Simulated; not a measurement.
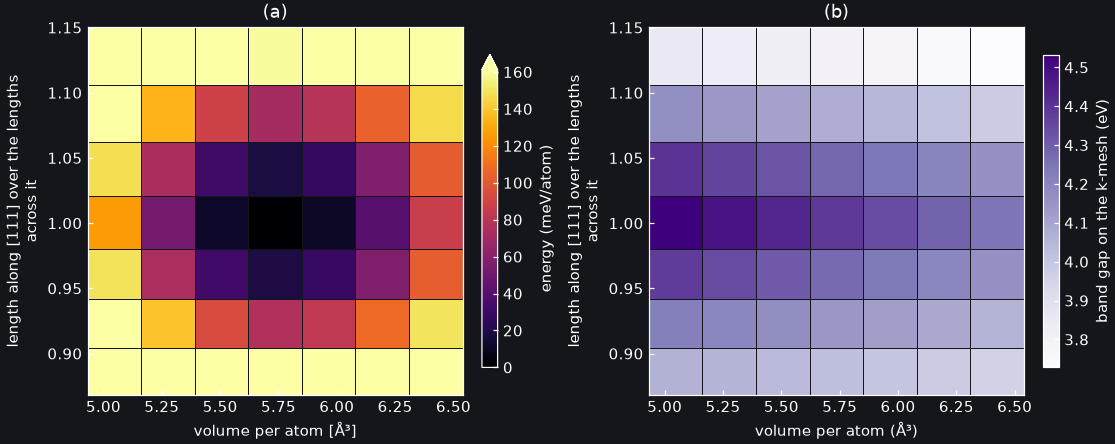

BN (F-43m, No. 216; 2 atoms in the cell). 
- The energy is mapped over volume and the cell's shape.
- First axis: volume per atom. Second axis: length along [111] over the lengths across it, relative to the cubic cell.
- Nothing is relaxed (fractional coordinates fixed).
- The grid has 7 × 7 points.
- Points are written as (first, second).
- All energies are given in meV/atom relative to the lowest grid point.
- These are results of DFT LDA, scalar-relativistic, plane waves, PAW, not measurements. Settings: cutoff 520 eV, k-mesh 12×12×12, gaussian smearing 0.05 eV, no spin polarisation.

Panel (a) is the energy and panel (b) the computed band gap on the k-mesh on the same grid.

In the figure: one coloured cell a grid point, one colour for all values above the top of the scale.

Question: How does the band gap on the k-mesh vary over the map, and what is it at the lowest grid point?

Answer: It runs from 3.73 eV at (6.424 Å³, 1.128) to 4.53 eV at (5.047 Å³, 1.000). At the lowest grid point, (5.735 Å³, 1.000), it is 4.39 eV.

PAW datasets: the set soft_1.

Timing: the run behind this (2 atoms in its input) took 3.9 min of wall time on one thread of Arm Neoverse N1. Launch command: `dft run input.yaml --threads 1 --pin off --max-ram 2048MiB --backend cpu --events-out ev --progress --plain --runs-dir out`. The host was shared, so the time is rough. The program was a development build.
